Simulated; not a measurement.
Here is a crystal structure:

```cif
data_structure
_symmetry_space_group_name_H-M 'P 1'
_symmetry_Int_Tables_number 1
_cell_length_a 3.6791
_cell_length_b 3.6791
_cell_length_c 20.4730
_cell_angle_alpha 90.000
_cell_angle_beta 90.000
_cell_angle_gamma 120.000
_cell_volume 239.99
loop_
_atom_site_label
_atom_site_type_symbol
_atom_site_fract_x
_atom_site_fract_y
_atom_site_fract_z
_atom_site_occupancy
In1 In 0.33333 0.66667 0.16595 1
Ga1 Ga 0.66667 0.33333 0.33327 1
P1 P 0.66667 0.33333 0.21397 1
P2 P 0.33333 0.66667 0.03681 1
In2 In 0.00000 0.00000 0.49929 1
Ga2 Ga 0.33333 0.66667 0.66660 1
P3 P 0.33333 0.66667 0.54730 1
P4 P 0.00000 0.00000 0.37014 1
In3 In 0.66667 0.33333 0.83262 1
Ga3 Ga 0.00000 0.00000 0.99994 1
P5 P 0.00000 0.00000 0.88064 1
P6 P 0.66667 0.33333 0.70347 1
```

Q: Summarise the structure in words.

A: The structure is one of InGaP2. The symmetry is that of R3m (No. 160), on a rhombohedral (trigonal R) lattice. There are 12 atoms in the cell: 3 In, 3 Ga, 6 P. Each In atom has four P in a distorted tetrahedral arrangement at 2.34 to 2.64 Å around it. About every Ga there are four P in a distorted tetrahedral arrangement at 2.25 to 2.44 Å. P takes two kinds of site: 3a with three In and one Ga in a distorted tetrahedral arrangement (2.34 Å to In, 2.44 Å to Ga); 3a with three Ga and one In in a distorted tetrahedral arrangement (2.25 Å to Ga, 2.64 Å to In). The bonds build a three-dimensional framework.

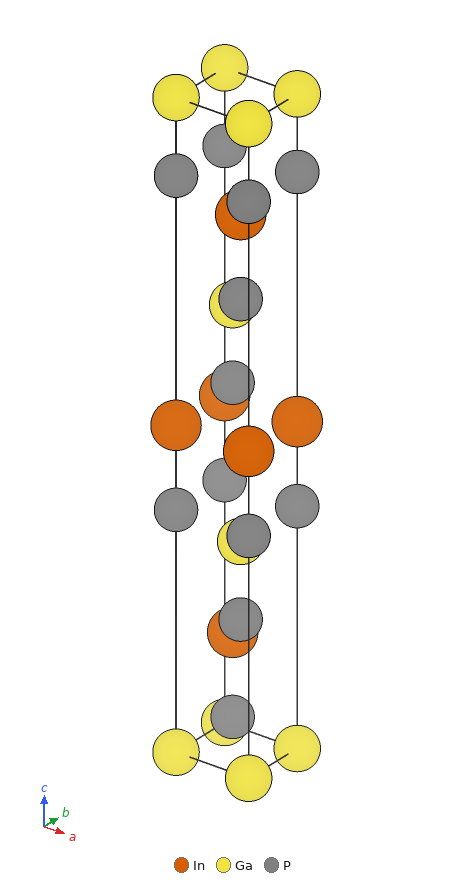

We look at a spheres-only model of the crystal slightly off an axis. Thin lines show the conventional unit cell, with boundary atoms drawn in all their periodic places. Colours: indium orange, gallium yellow, phosphorus grey.

The structure comes from a structure listed in the Materials Project. The cell was then strained or its atoms displaced on purpose. An electronic-structure calculation with the program was run on it.

At this level of theory the cell isn't at rest (compressed, at 15 GPa and force components up to 1.8 eV/Å), so its distances can differ from those at equilibrium, the more so the softer the solid.

Time and hardware: the PBEsol single point behind this (4 atoms in its input) needed 33 s on 2 threads of Intel Xeon at 2.5 GHz (Skylake/Cascade Lake), with a peak memory of 0.57 GiB. The command was `dft run input.yaml --threads 2 --pin off --max-ram 5120MiB --backend cpu --events-out ev --progress --plain --runs-dir out`. The host was shared, and the program was a development build.
